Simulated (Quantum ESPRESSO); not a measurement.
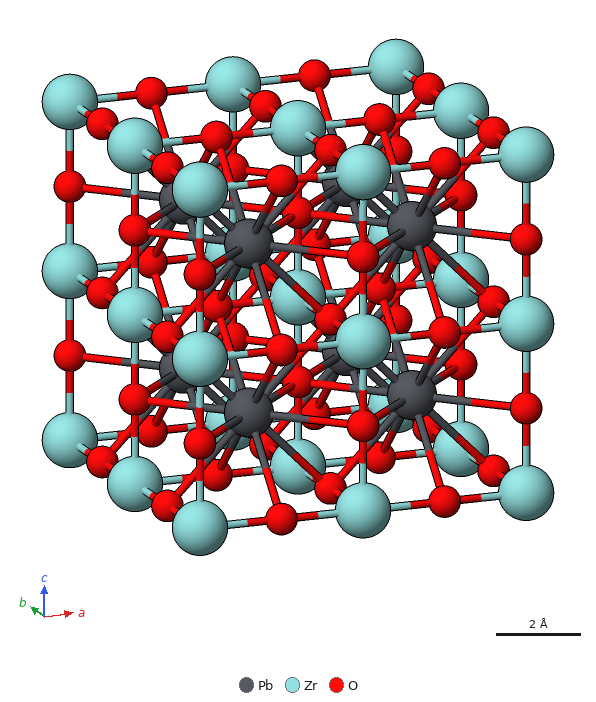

*The input geometry (ball-and-stick view of the cell of the calculation, repeated 2 × 2 × 2, seen at an oblique angle).*

## Run report: ZrPbO$_{3}$, single-point calculation

System: ZrPbO$_{3}$ (Pm-3m, 5 atoms in the cell).
Method: Kohn-Sham DFT of a periodic cell, LDA, PseudoDojo 0.4.1 SR LDA standard, no spin polarisation (Quantum ESPRESSO 7.5).

The structure derives from a Materials Project entry.

Log:
```
This program is part of the open-source Quantum ESPRESSO suite
     for quantum simulation of materials; please cite
         "P. Giannozzi et al., J. Phys.:Condens. Matter 21 395502 (2009);
         "P. Giannozzi et al., J. Phys.:Condens. Matter 29 465901 (2017);
         "P. Giannozzi et al., J. Chem. Phys. 152 154105 (2020);
          URL
     in publications or presentations arising from this work. More details at

     Message from routine setup:
     using ibrav=0 with symmetry is DISCOURAGED, use correct ibrav instead

     G-vector sticks info
     --------------------
     sticks:   dense  smooth     PW     G-vecs:    dense   smooth      PW
     Sum        1353    1353    401                37385    37385    6031

     Using Slab Decomposition

     bravais-lattice index     =            0
     lattice parameter (alat)  =       7.9537  a.u.
     unit-cell volume          =     503.1676 (a.u.)^3
     number of atoms/cell      =            5
     number of atomic types    =            3
     number of electrons       =        44.00
     number of Kohn-Sham states=           31
     kinetic-energy cutoff     =      67.0000  Ry
     charge density cutoff     =     268.0000  Ry
     scf convergence threshold =      1.0E-09
     mixing beta               =       0.5000
     number of iterations used =            8  plain     mixing
     Exchange-correlation= SLA  PW   NOGX NOGC
                           (   1   4   0   0   0   0   0)

     celldm(1)=   7.953731  celldm(2)=   0.000000  celldm(3)=   0.000000
     celldm(4)=   0.000000  celldm(5)=   0.000000  celldm(6)=   0.000000

     crystal axes: (cart. coord. in units of alat)
               a(1) = (   1.000000   0.000000   0.000000 )
               a(2) = (   0.000000   1.000000   0.000000 )
               a(3) = (   0.000000   0.000000   1.000000 )

     reciprocal axes: (cart. coord. in units 2 pi/alat)
               b(1) = (  1.000000  0.000000  0.000000 )
               b(2) = (  0.000000  1.000000  0.000000 )
               b(3) = (  0.000000  0.000000  1.000000 )

     PseudoPot. # 1 for Pb read from file:
     Pb.upf
     Pseudo is Norm-conserving + core correction, Zval = 14.0
     Generated using ONCVPSP code by D. R. Hamann
     Using radial grid of 1638 points,  6 beta functions with:
                l(1) =   0
                l(2) =   0
                l(3) =   1
                l(4) =   1
                l(5) =   2
                l(6) =   2

     PseudoPot. # 2 for Zr read from file:
     Zr.upf
     Pseudo is Norm-conserving + core correction, Zval = 12.0
     Generated using ONCVPSP code by D. R. Hamann
     Using radial grid of 1584 points,  6 beta functions with:
                l(1) =   0
                l(2) =   0
                l(3) =   1
                l(4) =   1
                l(5) =   2
                l(6) =   2

     PseudoPot. # 3 for O  read from file:
     O.upf
     Pseudo is Norm-conserving + core correction, Zval =  6.0
     Generated using ONCVPSP code by D. R. Hamann
     Using radial grid of  926 points,  5 beta functions with:
                l(1) =   0
                l(2) =   0
                l(3) =   1
                l(4) =   1
                l(5) =   2

     atomic species   valence    mass     pseudopotential
     Pb               14.00   207.20000     Pb( 1.00)
     Zr               12.00    91.22400     Zr( 1.00)
     O                 6.00    15.99900     O ( 1.00)

     48 Sym. Ops., with inversion, found

   Cartesian axes

     site n.     atom                  positions (alat units)
         1        Pb     tau(   1) = (   0.5000000   0.5000000   0.5000000  )
         2        Zr     tau(   2) = (   0.0000000   0.0000000   0.0000000  )
         3        O      tau(   3) = (   0.0000000   0.5000000   0.0000000  )
         4        O      tau(   4) = (   0.0000000   0.0000000   0.5000000  )
         5        O      tau(   5) = (   0.5000000   0.0000000   0.0000000  )

     number of k points=    20  Fermi-Dirac smearing, width (Ry)=  0.0100
                       cart. coord. in units 2pi/alat
        k(    1) = (   0.0000000   0.0000000   0.0000000), wk =   0.0092593
        k(    2) = (   0.0000000   0.0000000   0.1666667), wk =   0.0555556
        k(    3) = (   0.0000000   0.0000000   0.3333333), wk =   0.0555556
        k(    4) = (   0.0000000   0.0000000  -0.5000000), wk =   0.0277778
        k(    5) = (   0.0000000   0.1666667   0.1666667), wk =   0.1111111
        k(    6) = (   0.0000000   0.1666667   0.3333333), wk =   0.2222222
        k(    7) = (   0.0000000   0.1666667  -0.5000000), wk =   0.1111111
        k(    8) = (   0.0000000   0.3333333   0.3333333), wk =   0.1111111
        k(    9) = (   0.0000000   0.3333333  -0.5000000), wk =   0.1111111
        k(   10) = (   0.0000000  -0.5000000  -0.5000000), wk =   0.0277778
        k(   11) = (   0.1666667   0.1666667   0.1666667), wk =   0.0740741
        k(   12) = (   0.1666667   0.1666667   0.3333333), wk =   0.2222222
        k(   13) = (   0.1666667   0.1666667  -0.5000000), wk =   0.1111111
        k(   14) = (   0.1666667   0.3333333   0.3333333), wk =   0.2222222
        k(   15) = (   0.1666667   0.3333333  -0.5000000), wk =   0.2222222
        k(   16) = (   0.1666667  -0.5000000  -0.5000000), wk =   0.0555556
        k(   17) = (   0.3333333   0.3333333   0.3333333), wk =   0.0740741
        k(   18) = (   0.3333333   0.3333333  -0.5000000), wk =   0.1111111
        k(   19) = (   0.3333333  -0.5000000  -0.5000000), wk =   0.0555556
        k(   20) = (  -0.5000000  -0.5000000  -0.5000000), wk =   0.0092593

     Dense  grid:    37385 G-vectors     FFT dimensions: (  45,  45,  45)

     Check: negative core charge=   -0.000008

     Initial potential from superposition of free atoms

     starting charge      43.9964, renormalised to      44.0000
     Starting wfcs are   31 randomized atomic wfcs

     Self-consistent Calculation

     iteration #  1     ecut=    67.00 Ry     beta= 0.50
     Davidson diagonalization with overlap
     ethr =  1.00E-02,  avg # of iterations =  4.1

     total energy              =    -340.65507006 Ry
     estimated scf accuracy    <       1.84279115 Ry

     iteration #  2     ecut=    67.00 Ry     beta= 0.50
     Davidson diagonalization with overlap
     ethr =  4.19E-03,  avg # of iterations =  2.4

     total energy              =    -341.10791183 Ry
     estimated scf accuracy    <       1.25250978 Ry

     iteration #  3     ecut=    67.00 Ry     beta= 0.50
     Davidson diagonalization with overlap
     ethr =  2.85E-03,  avg # of iterations =  2.0

     total energy              =    -341.34517063 Ry
     estimated scf accuracy    <       0.02592028 Ry

     iteration #  4     ecut=    67.00 Ry     beta= 0.50
     Davidson diagonalization with overlap
     ethr =  5.89E-05,  avg # of iterations =  5.2

     total energy              =    -341.34803774 Ry
     estimated scf accuracy    <       0.00147923 Ry

     iteration #  5     ecut=    67.00 Ry     beta= 0.50
     Davidson diagonalization with overlap
     ethr =  3.36E-06,  avg # of iterations =  5.6

     total energy              =    -341.34822565 Ry
     estimated scf accuracy    <       0.00008672 Ry

     iteration #  6     ecut=    67.00 Ry     beta= 0.50
     Davidson diagonalization with overlap
     ethr =  1.97E-07,  avg # of iterations =  2.6

     total energy              =    -341.34824779 Ry
     estimated scf accuracy    <       0.00003171 Ry

     iteration #  7     ecut=    67.00 Ry     beta= 0.50
     Davidson diagonalization with overlap
     ethr =  7.21E-08,  avg # of iterations =  1.8

     total energy              =    -341.34825274 Ry
     estimated scf accuracy    <       0.00000027 Ry

     iteration #  8     ecut=    67.00 Ry     beta= 0.50
     Davidson diagonalization with overlap
     ethr =  6.03E-10,  avg # of iterations =  3.4

     total energy              =    -341.34825284 Ry
     estimated scf accuracy    <       0.00000004 Ry

     iteration #  9     ecut=    67.00 Ry     beta= 0.50
     Davidson diagonalization with overlap
     ethr =  9.80E-11,  avg # of iterations =  2.0

     total energy              =    -341.34825285 Ry
     estimated scf accuracy    <          2.5E-09 Ry

     iteration # 10     ecut=    67.00 Ry     beta= 0.50
     Davidson diagonalization with overlap
     ethr =  5.75E-12,  avg # of iterations =  2.5

     End of self-consistent calculation

          k = 0.0000 0.0000 0.0000 (  4697 PWs)   bands (ev):

   -38.0455 -16.2453 -16.2453 -16.2453  -7.4162  -7.1090  -7.1090  -6.7411
    -6.7411  -6.7411  -6.4609  -6.4609   2.5170   6.4427   6.4427   6.4427
     7.9709   7.9709   7.9709   8.4583   8.4583   8.4583  12.4442  12.4442
    12.4442  14.9496  14.9496  14.9496  16.1199  16.1199  18.1759

          k = 0.0000 0.0000 0.1667 (  4689 PWs)   bands (ev):

   -38.0447 -16.3041 -16.2439 -16.2439  -7.3141  -7.0665  -7.0127  -6.7453
    -6.7453  -6.7407  -6.5051  -6.3909   2.3194   6.4738   6.4738   6.5265
     7.7876   7.7876   7.9086   7.9225   8.4190   8.4190  12.4570  12.9303
    12.9303  13.7415  14.8293  14.8293  16.1554  16.9670  18.4797

          k = 0.0000 0.0000 0.3333 (  4677 PWs)   bands (ev):

   -38.0432 -16.4171 -16.2411 -16.2411  -7.1829  -6.9495  -6.8523  -6.7536
    -6.7536  -6.7398  -6.6253  -6.1158   1.9811   5.7229   6.5070   6.5070
     7.4812   7.4812   7.7878   8.1931   8.4210   8.4210  12.0184  12.4829
    13.6244  13.6244  14.8576  14.8576  16.2086  18.1640  19.2038

          k = 0.0000 0.0000-0.5000 (  4700 PWs)   bands (ev):

   -38.0425 -16.4715 -16.2397 -16.2397  -7.1300  -6.8116  -6.7923  -6.7841
    -6.7577  -6.7577  -6.7394  -5.9070   1.8340   5.1482   6.5002   6.5002
     7.3746   7.3746   7.7299   8.4355   8.4355   8.7615  11.0934  12.4961
    13.7100  13.7100  15.1674  15.1674  16.2289  18.5838  19.6522

          k = 0.0000 0.1667 0.1667 (  4653 PWs)   bands (ev):

   -38.0440 -16.3034 -16.3016 -16.2425  -7.2212  -6.9874  -6.9664  -6.7458
    -6.7444  -6.7380  -6.4692  -6.3862   2.1683   6.3703   6.5221   6.6409
     7.3627   7.6478   7.6553   8.1039   8.1841   8.3300  12.8827  13.0128
    13.0709  13.7234  14.1357  14.6390  16.5661  17.4084  18.9095

          k = 0.0000 0.1667 0.3333 (  4653 PWs)   bands (ev):

   -38.0425 -16.4151 -16.2992 -16.2396  -7.1541  -6.8731  -6.8267  -6.7539
    -6.7447  -6.7014  -6.5223  -6.1283   1.8932   5.7303   6.4301   6.5924
     6.9834   7.3770   7.5367   8.1183   8.2783   8.3880  12.1866  12.9759
    13.6161  13.6359  14.5718  14.6198  16.6981  18.5481  19.6107

          k = 0.0000 0.1667-0.5000 (  4666 PWs)   bands (ev):

   -38.0417 -16.4694 -16.2976 -16.2381  -7.1397  -6.7928  -6.7743  -6.7583
    -6.7445  -6.7174  -6.5682  -5.9131   1.7679   5.1618   6.3560   6.6009
     6.9289   7.2800   7.6950   8.0705   8.2784   8.5133  11.6556  13.0086
    13.5579  13.5837  14.9167  15.1395  16.7077  18.9826  20.0468

          k = 0.0000 0.3333 0.3333 (  4662 PWs)   bands (ev):

   -38.0410 -16.4120 -16.4103 -16.2365  -7.2126  -6.7844  -6.7718  -6.7552
    -6.7538  -6.5099  -6.2273  -6.1224   1.7185   5.6775   5.8882   6.5191
     6.7609   6.8159   7.1440   8.0387   8.1307   8.5739  12.4779  13.3476
    13.3570  14.0372  14.1952  15.0255  17.0243  19.6217  20.2634

          k = 0.0000 0.3333-0.5000 (  4660 PWs)   bands (ev):

   -38.0403 -16.4650 -16.4091 -16.2350  -7.2442  -6.7700  -6.7594  -6.7548
    -6.7387  -6.4448  -6.1957  -5.9263   1.6326   5.1888   5.8255   6.3796
     6.8182   6.8757   7.0558   7.7230   8.0961   8.7169  12.6130  13.2064
    13.2258  14.0072  14.6082  15.4515  17.0291  20.1105  20.8550

          k = 0.0000-0.5000-0.5000 (  4636 PWs)   bands (ev):

   -38.0395 -16.4629 -16.4629 -16.2334  -7.2901  -6.7623  -6.7599  -6.7599
    -6.7162  -6.3709  -5.9335  -5.9335   1.5639   5.1486   5.2904   6.6158
     6.6158   6.9373   6.9373   7.2151   8.0440   8.9205  12.9684  13.0806
    13.0806  14.5243  14.5243  15.7242  17.0131  20.5415  20.7338

          k = 0.1667 0.1667 0.1667 (  4638 PWs)   bands (ev):

   -38.0432 -16.3024 -16.3001 -16.3001  -7.0914  -6.9483  -6.9483  -6.7528
    -6.7528  -6.7045  -6.3977  -6.3977   2.0694   6.2335   6.2335   6.8695
     7.2308   7.2308   7.9740   7.9828   7.9828   8.1871  12.5017  13.4061
    13.4061  13.7962  14.1684  14.1684  17.4108  17.4108  19.9401

          k = 0.1667 0.1667 0.3333 (  4670 PWs)   bands (ev):

   -38.0417 -16.4132 -16.2982 -16.2972  -7.0352  -6.9105  -6.8220  -6.7641
    -6.7495  -6.6062  -6.4250  -6.1205   1.8716   5.7270   5.9192   6.4280
     7.0693   7.0925   7.6012   8.1004   8.1828   8.2644  11.9787  13.3772
    13.5199  14.0172  14.4994  14.6032  17.4079  18.7170  20.3493

          k = 0.1667 0.1667-0.5000 (  4656 PWs)   bands (ev):

   -38.0410 -16.4674 -16.2964 -16.2957  -7.0352  -6.8914  -6.7889  -6.7672
    -6.7456  -6.5605  -6.4414  -5.9029   1.7746   5.1715   5.7653   6.4728
     7.0468   7.1841   7.3893   8.1436   8.2051   8.2662  11.9177  12.9827
    13.5116  14.0475  15.0242  15.0602  17.3944  19.1856  20.6427

          k = 0.1667 0.3333 0.3333 (  4662 PWs)   bands (ev):

   -38.0403 -16.4102 -16.4087 -16.2945  -7.0728  -6.8234  -6.8197  -6.7570
    -6.7416  -6.4092  -6.1575  -6.0771   1.8097   5.6117   5.6622   5.9044
     6.0176   7.0993   7.4324   7.9810   8.0865   8.5853  12.1017  13.4265
    13.8864  14.3840  14.4224  15.0414  17.9425  19.6127  20.8672

          k = 0.1667 0.3333-0.5000 (  4636 PWs)   bands (ev):

   -38.0395 -16.4633 -16.4076 -16.2929  -7.1078  -6.8256  -6.7976  -6.7542
    -6.7295  -6.3403  -6.1135  -5.8825   1.7701   5.1907   5.5204   5.7686
     5.9569   7.0185   7.2265   7.9293   8.0585   8.7140  12.7062  12.8431
    13.9191  14.3940  14.8630  15.4470  17.9403  20.1139  20.5612

          k = 0.1667-0.5000-0.5000 (  4664 PWs)   bands (ev):

   -38.0388 -16.4613 -16.4613 -16.2914  -7.1550  -6.8049  -6.8049  -6.7502
    -6.7157  -6.2643  -5.8723  -5.8723   1.7580   5.1519   5.2915   5.6208
     5.6208   6.5667   7.2459   7.9536   7.9536   8.9152  13.1851  13.1851
    13.3910  14.8354  14.8354  15.7343  17.9099  20.2116  20.7418

          k = 0.3333 0.3333 0.3333 (  4662 PWs)   bands (ev):

   -38.0388 -16.4070 -16.4056 -16.4056  -6.9239  -6.8851  -6.8851  -6.7345
    -6.7345  -6.1117  -5.9968  -5.9968   1.9996   5.1306   5.1306   5.7855
     5.7855   6.0000   6.5445   8.5187   8.5187   8.6495  12.3480  13.9020
    13.9020  14.9977  14.9977  15.1449  19.5199  19.5199  20.8419

          k = 0.3333 0.3333-0.5000 (  4658 PWs)   bands (ev):

   -38.0381 -16.4598 -16.4048 -16.4041  -6.9454  -6.9130  -6.8555  -6.7321
    -6.7223  -6.0232  -5.9601  -5.8013   2.0953   4.8861   5.0757   5.2311
     5.7755   5.9648   5.9901   8.5786   8.6165   8.7541  13.1545  13.2754
    14.2538  15.0686  15.3952  15.4517  19.2471  20.1127  20.1902

          k = 0.3333-0.5000-0.5000 (  4660 PWs)   bands (ev):

   -38.0373 -16.4581 -16.4581 -16.4028  -6.9701  -6.8810  -6.8810  -6.7260
    -6.7145  -5.9345  -5.7631  -5.7631   2.2926   4.8281   4.8281   5.1593
     5.2845   5.3091   5.8859   8.6935   8.6935   8.9062  13.7446  13.7446
    14.0050  15.4187  15.4187  15.7558  19.0519  20.2348  20.7601

          k =-0.5000-0.5000-0.5000 (  4680 PWs)   bands (ev):

   -38.0366 -16.4565 -16.4565 -16.4565  -6.9142  -6.9142  -6.9142  -6.7139
    -6.7139  -5.7129  -5.7129  -5.7129   2.7525   4.5452   4.5452   4.5452
     5.1627   5.1627   5.3826   8.9012   8.9012   8.9012  14.2344  14.2344
    14.2344  15.7668  15.7668  15.7668  19.0889  19.0889  20.7695

     the Fermi energy is    10.1804 ev

!    total energy              =    -341.34825285 Ry
     estimated scf accuracy    <          5.0E-10 Ry
     smearing contrib. (-TS)   =      -0.00000728 Ry
     internal energy E=F+TS    =    -341.34824557 Ry

     The total energy is F=E-TS. E is the sum of the following terms:
     one-electron contribution =     -67.36739861 Ry
     hartree contribution      =      61.69402409 Ry
     xc contribution           =     -84.04225937 Ry
     ewald contribution        =    -251.63261167 Ry

     convergence has been achieved in  10 iterations

     Forces acting on atoms (cartesian axes, Ry/au):

     atom    1 type  1   force =     0.00000000    0.00000000    0.00000000
     atom    2 type  2   force =     0.00000000    0.00000000    0.00000000
     atom    3 type  3   force =     0.00000000    0.00000000    0.00000000
     atom    4 type  3   force =     0.00000000    0.00000000    0.00000000
     atom    5 type  3   force =     0.00000000    0.00000000    0.00000000

     Total force =     0.000000     Total SCF correction =     0.000000

     Computing stress (Cartesian axis) and pressure

          total   stress  (Ry/bohr**3)                   (kbar)     P=     -132.46
  -0.00090048   0.00000000   0.00000000         -132.46        0.00        0.00
   0.00000000  -0.00090048   0.00000000            0.00     -132.46        0.00
   0.00000000   0.00000000  -0.00090048            0.00        0.00     -132.46

=------------------------------------------------------------------------------=
   JOB DONE.
=------------------------------------------------------------------------------=
```

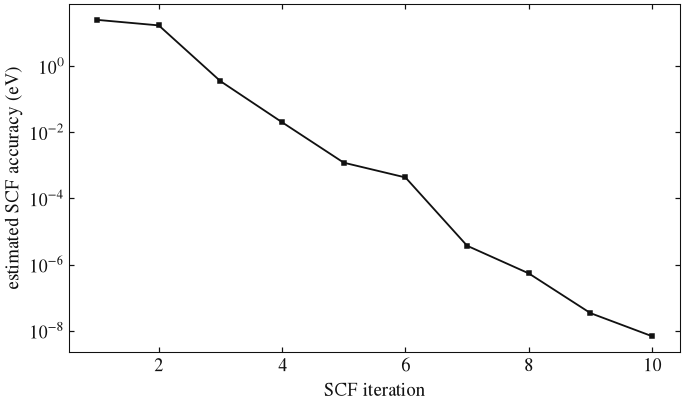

*Convergence of the self-consistent field: estimated SCF accuracy against the iteration.*

The field takes 10 iterations in all.

This output came from the following input.

Input:
```
&CONTROL
  calculation = 'scf'
  prefix = 'pwscf'
  outdir = './tmp'
  pseudo_dir = './pseudo'
  tprnfor = .true.
  tstress = .true.
  disk_io = 'nowf'
/
&SYSTEM
  ibrav = 0
  nat = 5
  ntyp = 3
  ecutwfc = 67
  nbnd = 31
  occupations = 'smearing'
  smearing = 'fd'
  degauss = 0.00999582
/
&ELECTRONS
  conv_thr = 1d-09
  electron_maxstep = 120
  mixing_beta = 0.5
/
ATOMIC_SPECIES
Pb   207.2000 Pb.upf
Zr    91.2240 Zr.upf
O     15.9990 O.upf
CELL_PARAMETERS angstrom
   4.2089330000    0.0000000000    0.0000000000
   0.0000000000    4.2089330000    0.0000000000
   0.0000000000    0.0000000000    4.2089330000
ATOMIC_POSITIONS crystal
Pb     0.5000000000    0.5000000000    0.5000000000
Zr     0.0000000000    0.0000000000    0.0000000000
O      0.0000000000    0.5000000000    0.0000000000
O      0.0000000000    0.0000000000    0.5000000000
O      0.5000000000    0.0000000000    0.0000000000
K_POINTS automatic
6 6 6 0 0 0
```

Command:
```bash
OMP_NUM_THREADS=1 pw.x -in pw.in > pw.out
```

Summary:

```json
{"quantity": "outcome", "value": "converged"}
{"quantity": "space group (tolerance 0.01 Å)", "value": "Pm-3m (221)"}
{"quantity": "electrons treated", "value": "44"}
{"quantity": "free energy", "value": "−4644.2796 eV"}
{"quantity": "Fermi energy", "value": "10.180 eV"}
{"quantity": "gap on the k-point mesh", "value": "2.17 eV"}
{"quantity": "pressure", "value": "−13.25 GPa"}
{"quantity": "largest force (length of the vector)", "value": "under 0.001 eV/Å"}
{"quantity": "hardware", "value": "1 thread of Arm Neoverse V1, 24 GiB of memory available, shared host"}
{"quantity": "wall time", "value": "47 s"}
{"quantity": "peak memory", "value": "0.11 GiB"}
```

Remarks:

Spin–orbit coupling is left out, which matters for Pb. The cell is under a tension of 13.2 GPa at this level, so it is not at its equilibrium volume.
